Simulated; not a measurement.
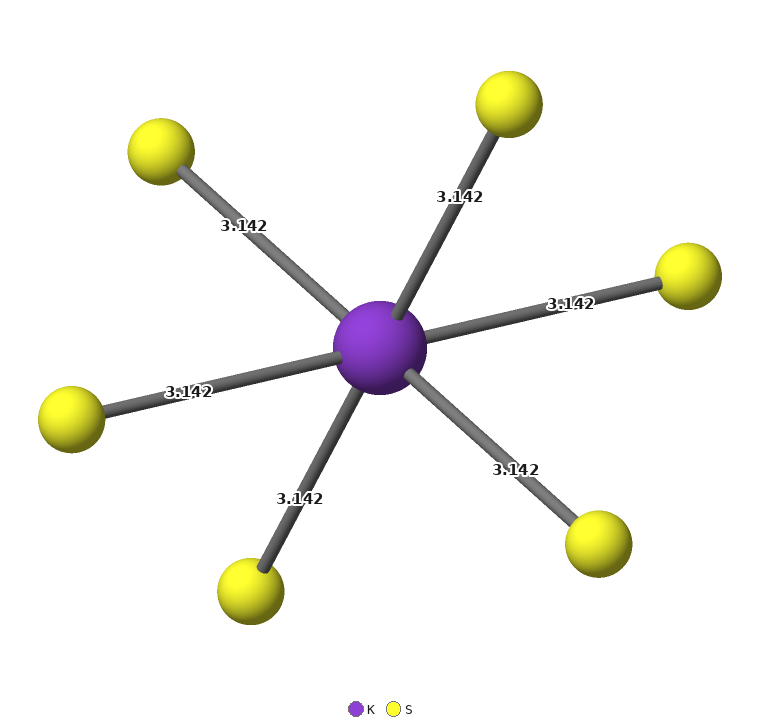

The surroundings of site K1 (at 0.000, 0.000, 0.000) in KYS2 in space group R-3m, with bond lengths in Å.

The cell is taken from the end point of a relaxation at fixed volume with DFT r2SCAN, scalar-relativistic, plane waves, PAW.

```xyz
12
Lattice="4.0064 0.0000 0.0000 -2.0032 3.4696 0.0000 0.0000 0.0000 21.6662" Properties=species:S:1:pos:R:3 pbc="T T T"
K     0.0000    0.0000    0.0000
Y     2.0032    1.1565   18.0552
S     0.0000    2.3131   19.5400
S     0.0000    0.0000   16.5704
K     2.0032    1.1565    7.2221
Y     0.0000    2.3131    3.6110
S     0.0000    0.0000    5.0958
S     2.0032    1.1565    2.1263
K     0.0000    2.3131   14.4442
Y     0.0000    0.0000   10.8331
S     2.0032    1.1565   12.3179
S     0.0000    2.3131    9.3484
```

Bond valence s = exp((R0 − d)/b), R0 fitted to published crystal structures with b = 0.37 Å; R0 in Å: K+–S 2.580.

**Calculate the bond-valence sum of K1 from the bonds drawn.**

6 × 0.219 = 1.31 v.u., against a formal valence of 1: overbonded (bonds short for this ion) by 0.31.

Further R0 (Å): Y3+–S 2.482.

**And over the whole structure?**

```csv
site,"x, y, z",formal valence,bond-valence sum,difference
K1,"0.000, 0.000, 0.000",+1,1.31,0.31
Y1,"0.667, 0.333, 0.833",+3,2.93,-0.07
S1,"0.333, 0.667, 0.902",−2,2.12,0.12
```

These sums include all anions within 5 Å. The global instability index (root mean square of the differences over all atoms) is 0.18 v.u.: moderate strain, common in real structures.

Timing: the r2SCAN fixed-volume relaxation behind this (4 atoms in its input) took 1.8 min of wall time on one thread (processor not recorded). The command was `dft run input.yaml --threads 1 --pin off --max-ram 2560MiB --backend cpu --events-out ev --progress --plain --runs-dir out`. The program was a development build.
